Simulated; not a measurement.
System MgTl (space group Pm-3m, No. 221); source of the atomic positions: a calculation's input that goes back to an entry of the Crystallography Open Database (an earlier step may have relaxed or displaced it).

```
Mg Tl
1.0
     3.62800    0.00000    0.00000
     0.00000    3.62800    0.00000
     0.00000    0.00000    3.62800
Mg Tl
1 1
Direct
  0.00000 0.00000 0.00000
  0.50000 0.50000 0.50000
```

Bonds are taken as Mg–Tl below 3.5 Å. Simplification: prune 0- and 1-connected atoms, fold 2-connected ones into links.

What net does this leave?

The result is a uninodal 8-connected, three-periodic net: Mg and Tl are 8-connected nodes. It is the bcu net, known from CsCl and the body-centred cubic metals. It is a single net, without interpenetration.

```
     node  links  point symbol               coordination sequence
Mg and Tl      8        4²⁴·6⁴  8 26 56 98 152 218 296 386 488 602
```

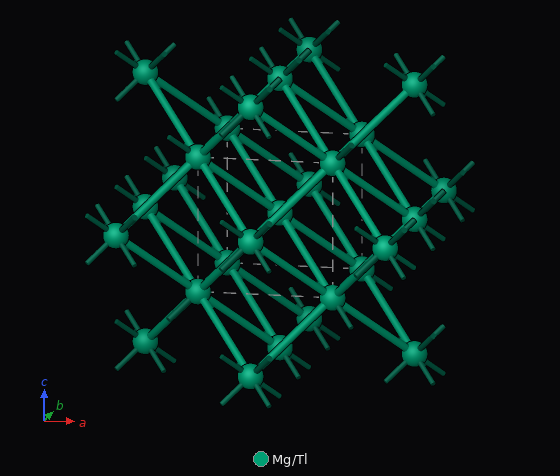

Nodes are coloured by topological kind. Edges to nodes outside the piece are drawn as stubs.

The calculation behind this (4 atoms in its input) took 2.5 min on 2 threads of AMD EPYC 7R43 (Zen 3), with a peak memory of 0.63 GiB. The host was shared, so the time is rough. The program was a development build.
